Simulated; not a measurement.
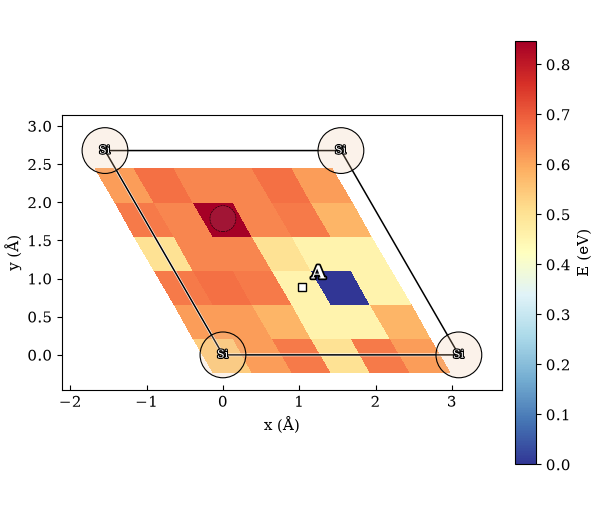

N on a SiC(001) slab cut from the P6_3mc phase, its upper half relaxed before the scan (32 atoms of substrate and one adsorbate in a 2 × 2 cell). N is moved over the surface cell; relaxed at each place: the height of the adsorbate's atoms; substrate rigid; the origin of the map has the adsorbate above Si29. Places are given modulo a cell vector. The map is drawn in real space over the plane of the surface. The grid has 6 × 6 points; 10 points were computed and 26 follow by symmetry. Places are given in fractions of the 1 × 1 surface cell. All energies are given in eV relative to the lowest grid point. Energies and slopes of some neighbouring points disagree (a jump in structure or state, or too coarse a mesh). The magnetic moment jumps between some neighbouring points. Level of theory: DFT PBE, scalar-relativistic, plane waves, PAW. Settings: cutoff 420 eV, k-mesh 6×6×1, gaussian smearing 0.05 eV, spin-polarised.

Drawn: one coloured cell a grid point, labelled circles for the atoms of the top layer and small ones for the second layer, the outline of one cell of the plane, the point A.

Question: Is A at rest? If not, where is it pushed?

Answer: A, at (3/6, 2/6) of the cell vectors, is not a stationary point. The computed force is 1.2 eV/Å in the plane, pointing right in the picture (components 1.1 and 0.4 eV/Å).

PAW datasets: the set soft_1.

Cost: a run of the calculation behind this (33 atoms in its input) took 17 min (wall time) on 4 threads of AMD EPYC 9R45 (Zen 5). Command: `dft run input.yaml --threads 4 --pin off --max-ram 12288MiB --backend cpu --events-out ev --progress --plain --runs-dir out`. The host was shared with other jobs. The program was a development build.
